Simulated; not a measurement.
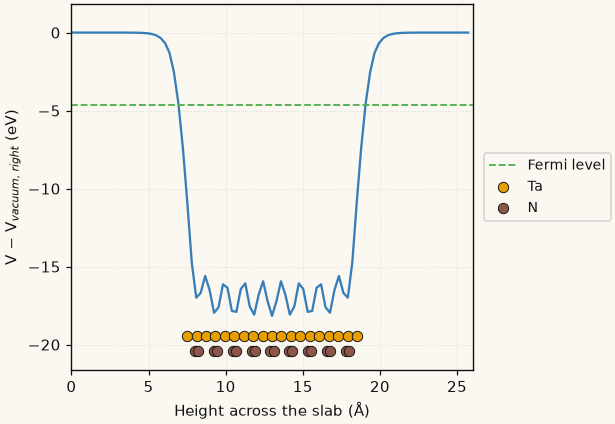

Plane-averaged electrostatic potential energy of an electron across the slab; circles at the bottom mark the heights of the atoms.

Calculation on a (201) slab cut from TaN (P6_3/mmc), unrelaxed, of composition Ta$_{19}$N$_{18}$ (not the bulk's), ended by Ta planes, 37 atoms in the cell; a = 2.89 Å, b = 12.07 Å, c = 26.01 Å, α = 90.00°, β = 90.00°, γ = 96.87°.

Computed with an electronic-structure code: DFT PBEsol, scalar-relativistic, plane waves, PAW, no spin polarisation, 12×3×1 k mesh, 420 eV cutoff, Gaussian smearing of 0.1 eV.

> Read off the work function of each face.

The work function is 4.66 eV, the same on both faces. The two vacuum levels agree, so the slab has no net dipole along its normal.

> How thick are slab and vacuum?

The outermost atoms are 11.0 Å apart, which leaves 15.0 Å of vacuum in a cell 26.0 Å high.

The electron count is odd and the run has no spin polarisation, so a magnetic state may lie lower. The atoms aren't at rest in this cell (largest force 3.2 eV/Å), so the relaxed material can differ. Spin-orbit coupling is left out, which matters for Ta.

Run time: the PBEsol single point behind this (37 atoms in its input) took 3.1 min of wall time on 4 threads of Intel Xeon Platinum 8259CL (Skylake/Cascade Lake), with a peak memory of 4.6 GiB. The host was shared, and the program was a development build.
